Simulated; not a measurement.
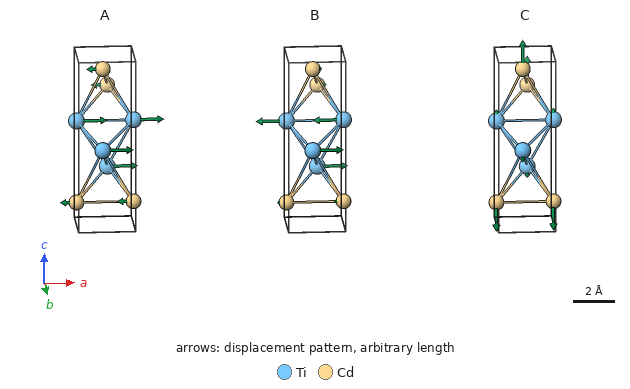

Modes of a crystal of TiCd at 0.98 times its rest volume, space group P4/nmm (No. 129), at the zone centre (one member of each degenerate set). The green arrows give the relative displacements of the atoms. A ball-and-stick model of the cell of the calculation, seen from a free direction.

Computed with DFT LDA, scalar-relativistic, plane waves, PAW.

The frequencies depend somewhat on the k-mesh and the smearing.

Q: Give the symmetry species and the selection rules of each.

A: A is E_u, infrared-active by symmetry (111 cm⁻¹). B is E_g, Raman-active by symmetry (180 cm⁻¹). C is A₁g, Raman-active by symmetry (135 cm⁻¹). The crystal has a centre of inversion, so no mode is both. In a metal the free carriers screen the infrared response.

Cost: a run of the LDA phonon calculation behind this took 99 s on one thread of AMD EPYC 9R45 (Zen 5), with a peak memory of 2.1 GiB. The host was shared, and the program was a development build.
